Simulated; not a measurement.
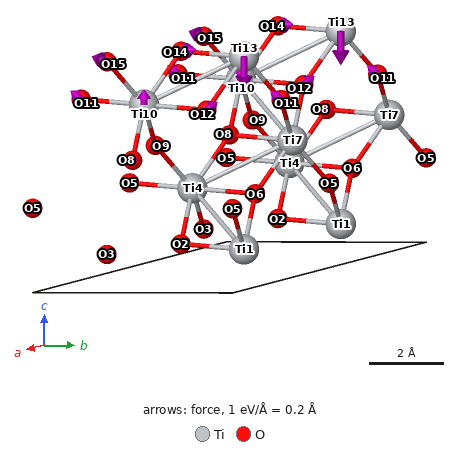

Starting geometry of a slab of composition TiO2 (cut from the I4_1/amd phase) with the computed forces as purple arrows. Style: ball-and-stick. Shown: the 2 × 1 repeat of the cell, outlined in the plane, without the vacuum (origin shifted), from a free direction.

Case: clean slab, lower half held. The slab is the (1 1 0) face of TiO2. 6 atoms are held fixed.

Computed with DFT PBEsol, scalar-relativistic, plane waves, PAW.

Input
```yaml
crystal:
  lattice:
    - [5.3325313038, 0.0, 0.0]
    - [-2.6662656519, 4.7731676893, 0.0]
    - [0.0, 0.0, 22.3325313038]
  atoms:
    - { symbol: Ti, position: [0.5, 0.0, 0.3806106833] }
    - { symbol: O, position: [0.2923803332, 0.5847606665, 0.3806106833] }
    - { symbol: O, position: [0.7076196668, 0.4152393335, 0.3806106833] }
    - { symbol: Ti, position: [0.0, 0.5, 0.4403053417] }
    - { symbol: O, position: [0.7923803332, 0.0847606665, 0.4403053417] }
    - { symbol: O, position: [0.2076196668, 0.9152393335, 0.4403053417] }
    - { symbol: Ti, position: [0.0, 0.0, 0.5] }
    - { symbol: O, position: [0.7923803332, 0.5847606665, 0.5] }
    - { symbol: O, position: [0.2076196668, 0.4152393335, 0.5] }
    - { symbol: Ti, position: [0.5, 0.5, 0.5596946583] }
    - { symbol: O, position: [0.2923803332, 0.0847606665, 0.5596946583] }
    - { symbol: O, position: [0.7076196668, 0.9152393335, 0.5596946583] }
    - { symbol: Ti, position: [0.5, 0.0, 0.6193893167] }
    - { symbol: O, position: [0.2923803332, 0.5847606665, 0.6193893167] }
    - { symbol: O, position: [0.7076196668, 0.4152393335, 0.6193893167] }
basis:
  ecutwfc: 420
kpoints:
  mp_grid: { grid: [6, 6, 1] }
hamiltonian:
  xc: pbesol
scf:
  occupations: { method: gaussian, width: 0.05 }
output:
  forces: true
  eigenvalues: true
  write_density: true
  write_potential: true
  elf: true
  volumetric_format: npy
relax:
  adjacent_minimum: "off"
  f_tol: 0.03
  max_steps: 70
  constraints: [{ sites: [0, 1, 2, 3, 4, 5] }]
efield:
  axis: 3
  dipole_correction: true
  ramp_width: 0.04
```

Run as
```bash
dft run input.yaml --threads 4 --pin off --max-ram 12288MiB --backend cpu --events-out ev --progress --plain --runs-dir out
```

**Is this structure relaxed? If not, where do the atoms go?**

It isn't relaxed: the largest force vector, on Ti13, is 4.76 eV/Å. The final displacements follow the starting forces only in part (cosine between the two patterns 0.81). The largest moves, 0.27 Å, are those of O14 and O15. O15 goes at 52° to the normal (+c side). By element the largest moves are O 0.27 Å, Ti 0.24 Å. The lattice vectors keep their values. Among the contacts that change: Ti10–Ti13 3.041 → 2.867 Å, O11–Ti13 1.928 → 1.780 Å, Ti13–O14 1.982 → 1.841 Å, Ti7–Ti10 3.041 → 3.163 Å. Bond angles that change, for instance: O14–Ti13–O15 180.0° → 154.4°, Ti10–Ti13–Ti10 128.0° → 144.9°, Ti10–Ti13–O15 141.7° → 154.7°. The energy falls by 1.509 eV per cell of the calculation in 5 accepted moves (6 points after the start). The largest force component left free by the constraints goes from 4.8 to 0.0066 eV/Å. The line search rejected the trial step at point 3 of the run, counted from 0. Cost: 92 s on 4 threads of Intel(R) Xeon(R) 6975P-C (Granite Rapids) (shared host), peak memory 1.6 GiB.
